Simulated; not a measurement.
## In₃₁Se₃₂ (charge −2): single-point calculation (part 2 of 2)

The same run, continued: In₃₁Se₃₂ (defect cell, 63 atoms in the cell, total charge −2); DFT PBE, scalar-relativistic, plane waves, PAW, spin-polarised; cutoff 420 eV, 1×1×1 k-mesh, Gaussian smearing of 0.05 eV, collinear spins. The structure derives from an entry of the Crystallography Open Database.

Output, continued
```
--- Per-component energies (eV) ---
  E_band       = -13388.875766
  E_kinetic    = 11341.863266
  E_local      = -117746.989097  (includes V_loc(G=0)·N_el)
  E_nonlocal   = -7677.554780
  E_hartree    = 54662.487184
  E_xc         = -10032.360275
  E_vxc        = -6249.336411  (∫ρ·V_xc dr)
  E_paw        = -189955.884020  (= ΣΔE_a)
  E_vpaw       = -2381.817475  (= ΣTr[D̂ρ^β])
  E_aug_tail   = -0.018308  (compensation charges beyond the density's cutoff)
  E_ewald      = -89145.508738
  E_smearing   = -0.000000  (= −TS)
  E_closure    = -0.000000  (closes the sum)
  E_deformation_potential = -28.119014  (in the stress; not in F)
  Σ components = -348553.964767   (vs F -348553.964767, Δ=0.00e0)
--- Forces (eV/Å), atoms counted from 1 ---
  atom   1  In     0.08207243     0.00132796    -0.03639548
  atom   2  In    -0.11391403    -0.08812163    -0.12482943
  atom   3  In     0.08607779     0.10766508     0.02792020
  atom   4  In     0.05473534     0.05900632    -0.02416721
  atom   5  In     0.08576548    -0.10545606     0.02810551
  atom   6  In     0.05227962    -0.06269749    -0.02378409
  atom   7  In     0.10411117    -0.01915222     0.02620696
  atom   8  In    -0.11368747     0.08733641    -0.12527417
  atom   9  In     0.07576047    -0.07159156     0.02292367
  atom  10  In     0.01287126    -0.00012111    -0.02016699
  atom  11  In     0.07280020     0.00060232     0.14111685
  atom  12  In     0.07595972     0.07157558     0.02266444
  atom  13  In     0.14574827     0.02057376    -0.04659366
  atom  14  In     0.10383484     0.01925310     0.02537351
  atom  15  In     0.14571152    -0.02096119    -0.04627355
  atom  16  In    -1.21193295    -0.00043017     0.29074185
  atom  17  In    -0.06051978    -0.00081603     0.01005757
  atom  18  In    -0.08598030     0.01631950     0.00697334
  atom  19  In    -0.08626699     0.00741273     0.11635154
  atom  20  In    -0.00180272     0.16255603    -0.08590808
  atom  21  In    -0.08611574    -0.00859583     0.11582377
  atom  22  In    -0.00192428    -0.16132472    -0.08548508
  atom  23  In    -0.03493014     0.10672182    -0.02449726
  atom  24  In    -0.08663672    -0.01538369     0.00689601
  atom  25  In    -0.12265562     0.01272705     0.01033437
  atom  26  In    -0.00203942     0.00034040    -0.01807050
  atom  27  In    -0.09718655    -0.00026458     0.08379781
  atom  28  In    -0.12208869    -0.01322807     0.01090927
  atom  29  In    -0.08894863    -0.00627731     0.08711696
  atom  30  In    -0.03557658    -0.10710772    -0.02426088
  atom  31  In    -0.08815918     0.00842986     0.08702263
  atom  32  Se    -0.04008239     0.00046083    -0.00460788
  atom  33  Se     0.00452853    -0.00029831    -0.04730104
  atom  34  Se     0.00324003    -0.04924991    -0.05153679
  atom  35  Se    -0.01835586    -0.01794651     0.03845520
  atom  36  Se    -0.02661297     0.09018952    -0.10928046
  atom  37  Se    -0.01676241     0.01828259     0.03940092
  atom  38  Se    -0.02672516    -0.09092744    -0.10929064
  atom  39  Se     0.33900632    -0.38188590    -0.05026357
  atom  40  Se     0.00248732     0.04952482    -0.05141201
  atom  41  Se    -0.10259883     0.04624350     0.02061666
  atom  42  Se    -0.00099603    -0.00071772    -0.05963722
  atom  43  Se    -0.03204974    -0.00137815     0.14390406
  atom  44  Se    -0.10231475    -0.04664534     0.02040419
  atom  45  Se    -0.04262419    -0.01598905    -0.04373066
  atom  46  Se     0.33859483     0.38158599    -0.05057433
  atom  47  Se    -0.04308019     0.01595810    -0.04459455
  atom  48  Se    -0.00696062    -0.00003263     0.04455648
  atom  49  Se     0.52972694     0.00052697     0.20727549
  atom  50  Se     0.01867280     0.06356162    -0.05776749
  atom  51  Se     0.03312579     0.02275898     0.05872781
  atom  52  Se     0.07540196    -0.11640190    -0.05928753
  atom  53  Se     0.03286942    -0.02234911     0.05881704
  atom  54  Se     0.07576824     0.11715655    -0.05923948
  atom  55  Se    -0.01223908    -0.12028188    -0.13834019
  atom  56  Se     0.01813930    -0.06175073    -0.05757506
  atom  57  Se     0.07137614     0.01202075     0.02927765
  atom  58  Se     0.04603967     0.00007007    -0.04145792
  atom  59  Se     0.03884625     0.00012516     0.02046253
  atom  60  Se     0.07094471    -0.01339169     0.02954132
  atom  61  Se     0.06366550    -0.03023870     0.01399987
  atom  62  Se    -0.01246923     0.12048723    -0.13834476
  atom  63  Se     0.06404867     0.03021406     0.01418305
  max |Σ_I F_I| component: 2.67e-5 eV/Å
--- Band table (eV) ---
  k-point 0 ↑: bands = ["-39.0454", "-39.0452", "-39.0175", "-39.0147", "-39.0143", "-39.0142", "-39.0137", "-39.0133", "-39.0091", "-39.0079", ... 341 levels left out ..., "2.2092", "2.3120", "2.3137", "2.3644", "2.3727", "2.4139", "2.4160", "2.4508", "2.5972", "2.6504", "2.6861", "2.7745", "3.0198", "3.1085", "3.1614", "3.3082", "3.3494", "3.3863", "3.3985", "3.4163", "3.4175", "3.4388", "3.4425", "3.5018", "3.5330", "4.0911", "4.2306", "4.2660", "4.3336",
      "4.3448", "4.4091", "4.4117", "4.4958", "4.5330", "4.5702", "4.5707", "4.6527", "4.6743", "4.9860", "5.1930", "5.2233", "5.2938", "5.3239", "5.4070", "5.4725", "5.4733", "5.4925", "5.5231", "5.5593", "5.5804", "5.6632", "5.6731", "5.8623", "5.9143", "6.0135", "6.0229", "6.0730", "6.0903", "6.1118", "6.1309", "6.1639", "6.2391", "6.2662", "6.3495", "6.3665", "6.3971", "6.4144", "6.4368", "6.4751",
      "6.4779", "6.4953", "6.5257", "6.5627", "6.5912", "6.6004", "6.6504", "6.6797", "6.7559", "6.7602", "6.7975", "6.8177", "6.8699", "6.9141", "6.9305", "7.0148", "7.0277", "7.0422", "7.0435", "7.0728", "7.0969", "7.1208", "7.1492", "7.2001", "7.2758", "7.2917", "7.3207", "7.3270", "7.3424", "7.3708", "7.3960", "7.4276", "7.5088", "7.5300", "7.6865", "7.8532", "7.9527", "8.2290", "8.7980", "9.4304",
      "9.7169", "9.7305", "9.7692", "9.8499", "9.8788", "9.9974", "10.2168", "10.2227", "10.2746", "10.2987", "10.3677", "10.3707", "10.3749", "10.4336", "10.4797", "10.6713", "10.6919", "10.7252", "10.8618", "10.9112", "10.9198", "10.9689", "11.0061", "11.0121", "11.1136", "11.3374", "11.5261", "11.6370", "11.6486", "11.6823", "11.7115", "11.7593", "11.7835", "11.7998", "11.8423", "11.8979", "11.9355", "11.9819", "11.9848", "12.0378",
      "12.0800", "12.0937", "12.1106", "12.1199", "12.2304", "12.2766", "12.3260", "12.4483", "12.5157", "12.5808", "12.5850", "12.6014", "12.6639", "12.6652", "12.6817", "12.7768", "12.7802", "12.8320", "12.8487", "12.9781", "12.9928", "13.0164", "13.0797", "13.2378", "13.3234", "13.3817", "13.4057", "13.5481", "13.5740", "13.5961", "13.7008", "13.7014", "13.7520", "13.8366", "13.9255", "13.9487", "13.9502", "13.9775", "14.0430", "14.0481",
      "14.0752", "14.0893", "14.2233", "14.3996", "14.4434", "14.6078", "14.6325", "14.6733", "14.7153", "14.7996", "14.8259"]
  k-point 0 ↓: bands = ["-39.0451", "-39.0450", "-39.0175", "-39.0147", "-39.0143", "-39.0140", "-39.0135", "-39.0131", "-39.0088", "-39.0076", ... 341 levels left out ..., "2.2141", "2.3145", "2.3173", "2.3736", "2.3768", "2.4175", "2.4247", "2.4575", "2.6429", "2.6637", "2.6937", "2.7772", "3.0713", "3.1159", "3.1757", "3.3166", "3.3543", "3.3925", "3.4048", "3.4212", "3.4262", "3.4453", "3.4505", "3.5061", "3.5517", "4.0968", "4.2421", "4.2765", "4.3564",
      "4.3578", "4.4175", "4.4317", "4.5034", "4.5471", "4.5764", "4.6047", "4.6562", "4.6823", "5.0035", "5.2005", "5.2395", "5.2985", "5.3402", "5.4192", "5.4781", "5.4821", "5.4999", "5.5420", "5.5837", "5.5859", "5.6735", "5.6889", "5.8911", "5.9192", "6.0265", "6.0292", "6.0792", "6.0999", "6.1167", "6.1383", "6.1720", "6.2444", "6.2784", "6.3528", "6.3773", "6.4069", "6.4206", "6.4524", "6.4830",
      "6.4978", "6.4980", "6.5291", "6.5681", "6.5962", "6.6102", "6.6619", "6.6851", "6.7650", "6.7730", "6.8003", "6.8256", "6.8739", "6.9175", "6.9407", "7.0243", "7.0324", "7.0495", "7.0497", "7.0838", "7.1022", "7.1316", "7.1546", "7.2159", "7.2823", "7.3001", "7.3253", "7.3493", "7.3498", "7.3809", "7.4059", "7.4405", "7.5159", "7.5386", "7.6977", "7.8687", "7.9551", "8.2434", "9.1994", "9.4412",
      "9.7348", "9.7388", "9.7748", "9.8557", "9.9242", "10.0085", "10.2260", "10.2309", "10.2788", "10.3074", "10.3710", "10.3798", "10.3896", "10.4569", "10.4856", "10.6758", "10.7002", "10.7406", "10.8675", "10.9204", "10.9489", "10.9948", "11.0134", "11.0210", "11.1328", "11.3502", "11.5411", "11.6415", "11.6553", "11.6950", "11.7262", "11.7775", "11.7898", "11.8043", "11.8475", "11.9038", "11.9697", "11.9854", "11.9904", "12.0429",
      "12.0951", "12.1000", "12.1250", "12.1300", "12.2371", "12.2846", "12.3350", "12.4605", "12.5316", "12.5944", "12.6038", "12.6141", "12.6690", "12.6802", "12.7010", "12.7869", "12.7924", "12.8372", "12.8668", "12.9989", "13.0156", "13.0239", "13.1237", "13.2430", "13.3288", "13.3940", "13.4569", "13.5790", "13.5817", "13.6052", "13.7058", "13.7207", "13.7767", "13.8737", "13.9390", "13.9584", "13.9667", "13.9843", "14.0473", "14.0558",
      "14.1289", "14.1511", "14.2424", "14.4224", "14.4600", "14.6226", "14.6508", "14.6877", "14.7219", "14.8132", "14.8354"]
--- Löwdin populations: 63 sites ---
  site symbol       q [e]    m [muB]
     0     In     12.7811    -0.0003
     1     In     12.7845    -0.0019
     2     In     12.7800     0.0011
     3     In     12.7552    -0.0011
     4     In     12.7800     0.0012
     5     In     12.7552    -0.0011
     6     In     12.8064     0.0048
     7     In     12.7845    -0.0019
     8     In     12.7965     0.0209
     9     In     12.7709     0.0002
    10     In     12.7855     0.0073
    11     In     12.7965     0.0209
    12     In     12.7752     0.0011
    13     In     12.8064     0.0048
    14     In     12.7751     0.0011
    15     In     12.7855     0.4912
    16     In     12.7502     0.0018
    17     In     12.7696     0.0051
    18     In     12.7931     0.0016
    19     In     12.7860    -0.0017
    20     In     12.7931     0.0016
    21     In     12.7861    -0.0017
    22     In     12.7736     0.0009
    23     In     12.7696     0.0051
    24     In     12.7770     0.0163
    25     In     12.7906     0.0002
    26     In     12.7833     0.0026
    27     In     12.7770     0.0162
    28     In     12.7774     0.0036
    29     In     12.7736     0.0009
    30     In     12.7774     0.0036
    31     Se     16.1910     0.0015
    32     Se     16.2298     0.0131
    33     Se     16.1982     0.0004
    34     Se     16.2291     0.0067
    35     Se     16.2089     0.0044
    36     Se     16.2291     0.0068
    37     Se     16.2088     0.0043
    38     Se     16.2046     0.1055
    39     Se     16.1981     0.0004
    40     Se     16.2166     0.0004
    41     Se     16.2278     0.0046
    42     Se     16.3134     0.0078
    43     Se     16.2166     0.0004
    44     Se     16.2188    -0.0003
    45     Se     16.2045     0.1055
    46     Se     16.2188    -0.0003
    47     Se     16.2390     0.0023
    48     Se     16.2149     0.0770
    49     Se     16.3033     0.0015
    50     Se     16.2115     0.0012
    51     Se     16.2161     0.0037
    52     Se     16.2116     0.0012
    53     Se     16.2161     0.0037
    54     Se     16.2145     0.0032
    55     Se     16.3033     0.0015
    56     Se     16.2239     0.0042
    57     Se     16.2271    -0.0017
    58     Se     16.1928     0.0022
    59     Se     16.2239     0.0042
    60     Se     16.2234     0.0039
    61     Se     16.2143     0.0032
    62     Se     16.2234     0.0039
  spilling = 0.001778 (of n_electrons = 917.000000)
--- Bader charges: 63 sites ---
  site symbol  charge [e]  shift [e]    m [muB]
     0     In      0.7322     0.0013    -0.0001
     1     In      0.7029     0.0012     0.0014
     2     In      0.7424     0.0012     0.0010
     3     In      0.7567     0.0015    -0.0005
     4     In      0.7423     0.0012     0.0010
     5     In      0.7566     0.0015    -0.0005
     6     In      0.6821     0.0011     0.0032
     7     In      0.7029     0.0012     0.0014
     8     In      0.7158     0.0014     0.0149
     9     In      0.7276     0.0013     0.0003
    10     In      0.7315     0.0014     0.0056
    11     In      0.7159     0.0014     0.0148
    12     In      0.7152     0.0014     0.0011
    13     In      0.6821     0.0011     0.0032
    14     In      0.7152     0.0014     0.0011
    15     In      0.7201     0.0019     0.4137
    16     In      0.7588     0.0013     0.0014
    17     In      0.7399     0.0015     0.0035
    18     In      0.7153     0.0014     0.0015
    19     In      0.7068     0.0011     0.0001
    20     In      0.7153     0.0014     0.0015
    21     In      0.7068     0.0011     0.0001
    22     In      0.7509     0.0016     0.0014
    23     In      0.7399     0.0015     0.0035
    24     In      0.7193     0.0014     0.0186
    25     In      0.7162     0.0014     0.0001
    26     In      0.7163     0.0015     0.0012
    27     In      0.7192     0.0014     0.0185
    28     In      0.7476     0.0015     0.0032
    29     In      0.7509     0.0016     0.0014
    30     In      0.7475     0.0015     0.0032
    31     Se     -0.7554     0.0014     0.0022
    32     Se     -0.7859     0.0013     0.0147
    33     Se     -0.7375     0.0014     0.0086
    34     Se     -0.7829     0.0012     0.0069
    35     Se     -0.7595     0.0015     0.0055
    36     Se     -0.7830     0.0012     0.0069
    37     Se     -0.7596     0.0015     0.0055
    38     Se     -0.7483     0.0013     0.1142
    39     Se     -0.7375     0.0014     0.0086
    40     Se     -0.7610     0.0013     0.0013
    41     Se     -0.7761     0.0014     0.0057
    42     Se     -0.7814     0.0012     0.0076
    43     Se     -0.7610     0.0013     0.0013
    44     Se     -0.7772     0.0014     0.0003
    45     Se     -0.7483     0.0013     0.1141
    46     Se     -0.7772     0.0014     0.0003
    47     Se     -0.7897     0.0012     0.0052
    48     Se     -0.7570     0.0013     0.0842
    49     Se     -0.7748     0.0013     0.0043
    50     Se     -0.7716     0.0014     0.0017
    51     Se     -0.7564     0.0013     0.0115
    52     Se     -0.7716     0.0014     0.0017
    53     Se     -0.7563     0.0013     0.0115
    54     Se     -0.7455     0.0012     0.0150
    55     Se     -0.7748     0.0013     0.0043
    56     Se     -0.7700     0.0014     0.0047
    57     Se     -0.7586     0.0012     0.0010
    58     Se     -0.7512     0.0015     0.0024
    59     Se     -0.7700     0.0014     0.0046
    60     Se     -0.7837     0.0013     0.0043
    61     Se     -0.7454     0.0012     0.0150
    62     Se     -0.7837     0.0013     0.0043
  estimated error of the sums over rays = 4.4e-4 e
```

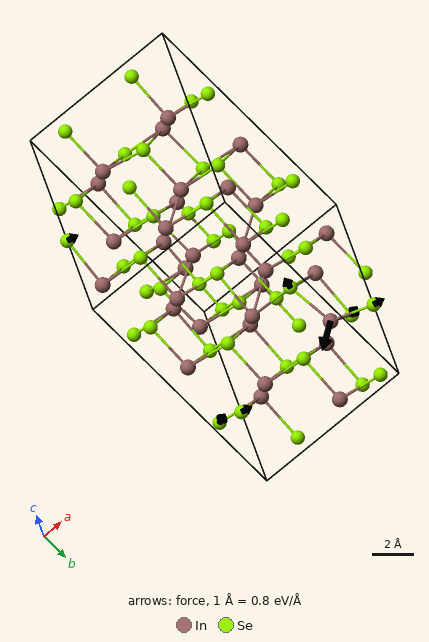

**Figure 1.** Forces on the atoms as black arrows (ball-and-stick view of the cell of the calculation, seen at an oblique angle; bonded neighbours outside the cell are drawn too); the smallest are left out. The largest act on In16 (1.25 eV/Å); Se49 (0.57 eV/Å); Se39, Se46 (0.51 eV/Å). Atoms are counted from 1 in the order of the input and aren't labelled in the picture. The geometry is not a stationary point of this energy.

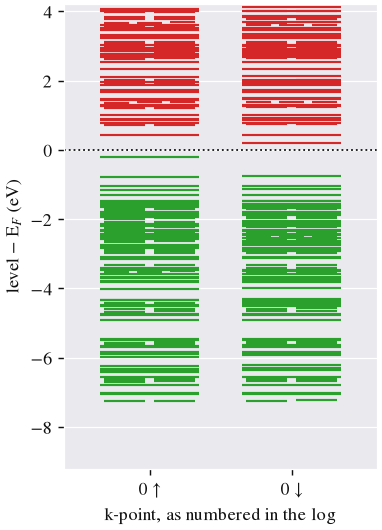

**Figure 2.** Kohn–Sham levels near the Fermi level (dotted) at the few k-points that the log prints; levels within 0.02 eV of each other stand side by side. Among these points the highest filled and lowest empty levels are 0.40 eV apart, which is the gap on the mesh.

Timing: the run behind this (63 atoms in its input) took 3.3 min (wall time) on 8 threads of Arm Neoverse N1, with a peak memory of 4.7 GiB. Command: `dft run input.yaml --threads 8 --pin off --max-ram 16384MiB --backend cpu --events-out ev --progress --plain --runs-dir out`. The host was shared, and the program was a development build.
